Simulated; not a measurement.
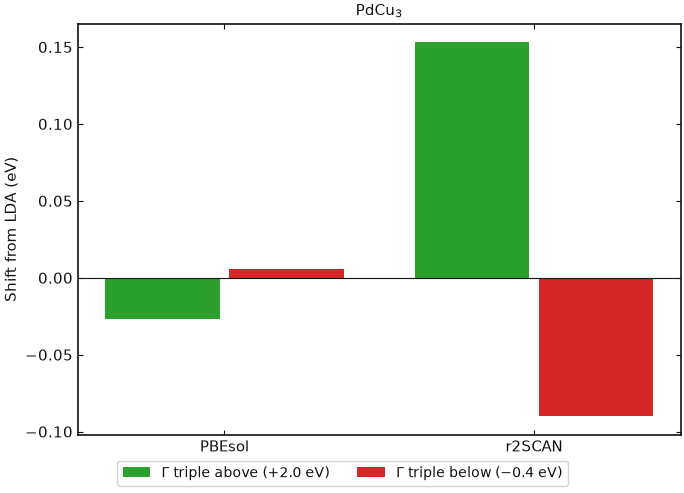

Levels near the Fermi level of PdCu₃, space group Pm-3m, 4 atoms in the cell (cubic a = 3.690 Å), a metal, by three methods on one cell, as shifts from LDA. Each level is counted from the Fermi level of its run and named by k point, degeneracy (spin aside) and side; the legend gives its LDA energy. The cell is at −11 GPa in LDA.

**Which method departs most from LDA, and how?**

r2SCAN: it moves Γ triple above by +0.15 eV and Γ triple below by −0.09 eV. At these levels the other method stays within 0.03 eV of LDA.

| method | Γ triple above (eV) | Γ triple below (eV) |
| --- | --- | --- |
| LDA | 2.04 | −0.40 |
| PBEsol | 2.01 | −0.40 |
| r2SCAN | 2.19 | −0.49 |

Settings. LDA: all-electron LAPW, 7×7×7 k mesh, Fermi-Dirac smearing of 0.05 eV. PBEsol: all-electron LAPW, 7×7×7 k mesh, Fermi-Dirac smearing of 0.05 eV. r2SCAN: all-electron LAPW, 7×7×7 k mesh, Fermi-Dirac smearing of 0.05 eV. No run carries moments or holds spin-orbit coupling.

The k mesh is thin for a metal, so its Fermi level is uncertain. The Fermi levels are those of this mesh and smearing.

Wall time of the runs with 4 atoms in the input: LDA single point, 9.6 s; r2SCAN single point, 12 s; PBEsol single point, 13 s. They ran on 2 threads of Arm Neoverse V2. Each time covers all that its run computed. The hosts were shared, so the times are rough. The program was a development build.
